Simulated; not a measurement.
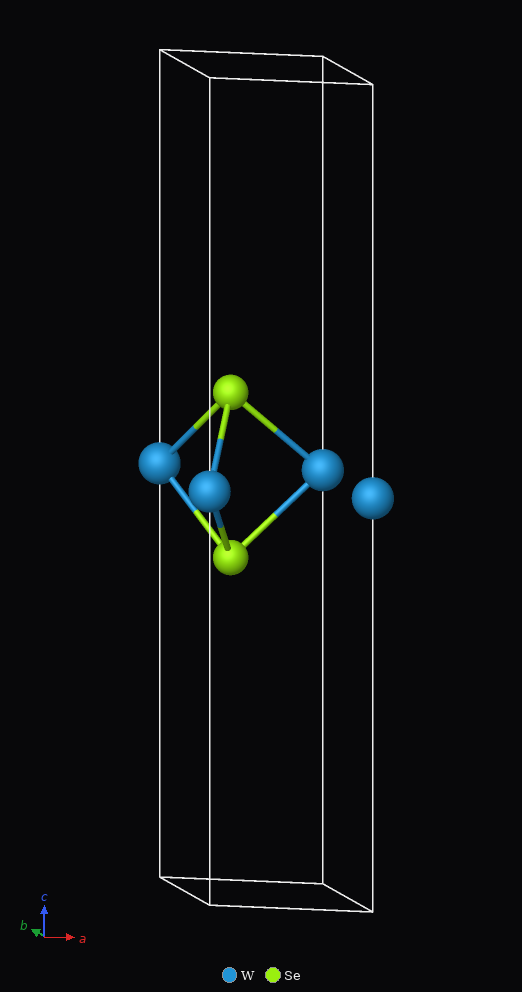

The image is a ball-and-stick drawing of a crystal, viewed from the side at a slight tilt. The wireframe shows the simulation cell.

WSe2, a = 3.32 Å, b = 3.24 Å, c = 16.66 Å, α = 90.00°, β = 90.00°, γ = 120.76°.

Setup: DFT PBE+D3(BJ), scalar-relativistic, plane waves, PAW; plane-wave cutoff 420 eV, a 9×9×2 k-point grid, Gaussian smearing of 0.05 eV, no spin polarisation.

**Is the electronic structure metallic or gapped?**

A semiconductor at this level, with a gap of 1.68 eV on the k-mesh (the true edges may lie between mesh points, so the gap can be somewhat smaller).

The model was built from a structure listed in the Materials Project. The cell was then strained or its atoms displaced on purpose. It went into a calculation with the program.

Run time: the PBE+D3(BJ) single point behind this (3 atoms in its input) needed 16 s on one thread (processor not recorded). The program was a development build.
